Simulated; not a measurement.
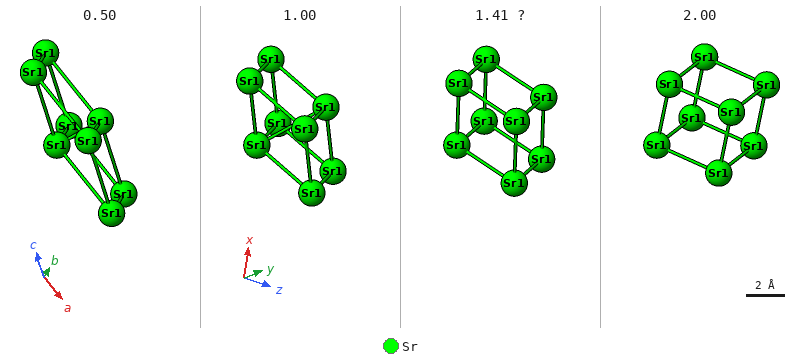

A crystal of Sr (Im-3m): the ratio of the cell's length along [111] to its lengths across, counted as 1 for the reference, is changed at fixed volume (a trigonal path), with the atoms kept at their fractional coordinates. x, y and z are the Cartesian axes of the input. The picture is a ball-and-stick view of the cell of the calculation, seen slightly off an axis.

Computed with DFT PBEsol, scalar-relativistic, plane waves, PAW. Set-up: plane-wave cutoff 420 eV; k-point mesh 16 × 16 × 16; occupations gaussian; smearing width 0.15 eV; no spin polarisation. Energies (free energies at the smearing named) are counted from the cell as listed in its source, which wasn't relaxed.

```json
{"axial ratio over its reference value": "0.50", "E − E(ref) (meV/atom)": "2122"}
{"axial ratio over its reference value": "0.60", "E − E(ref) (meV/atom)": "1125"}
{"axial ratio over its reference value": "0.71", "E − E(ref) (meV/atom)": "458"}
{"axial ratio over its reference value": "0.85", "E − E(ref) (meV/atom)": "88"}
{"axial ratio over its reference value": "0.93", "E − E(ref) (meV/atom)": "16"}
{"axial ratio over its reference value": "1.00", "E − E(ref) (meV/atom)": "0"}
{"axial ratio over its reference value": "1.08", "E − E(ref) (meV/atom)": "15"}
{"axial ratio over its reference value": "1.20", "E − E(ref) (meV/atom)": "73"}
{"axial ratio over its reference value": "1.41", "E − E(ref) (meV/atom)": "?"}
{"axial ratio over its reference value": "1.70", "E − E(ref) (meV/atom)": "330"}
{"axial ratio over its reference value": "2.00", "E − E(ref) (meV/atom)": "369"}
```

**Fill in the missing row.**

A straight line between the two neighbours gives 181 meV/atom. A cubic through the four nearest rows (1.08, 1.20, 1.70, 2.00) gives, with Lagrange weights, (−0.5249)(15) + (1.1763)(73) + (0.4396)(330) + (−0.0910)(369) = 189 meV/atom. The calculation gives 203 meV/atom, so the cubic is 14 meV/atom too low and the straight line 22 meV/atom too low, as the curve bends downwards here.

The whole profile:

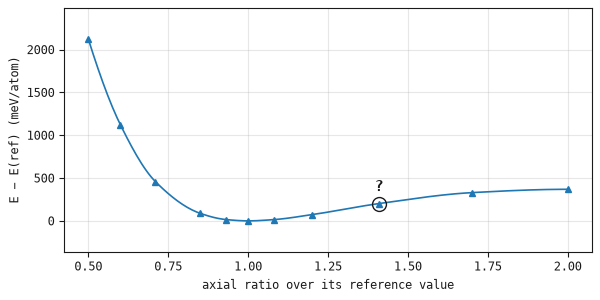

Run times: 11 of the runs behind this (PBEsol single point) took 4.1 to 23 s of wall time each (median 14 s), on one thread of Arm Neoverse V1. Launch command: `dft run input.yaml --threads 1 --pin off --max-ram 2560MiB --backend cpu --events-out ev --progress --plain --runs-dir out`. The hosts were shared with other jobs. The program was a development build.
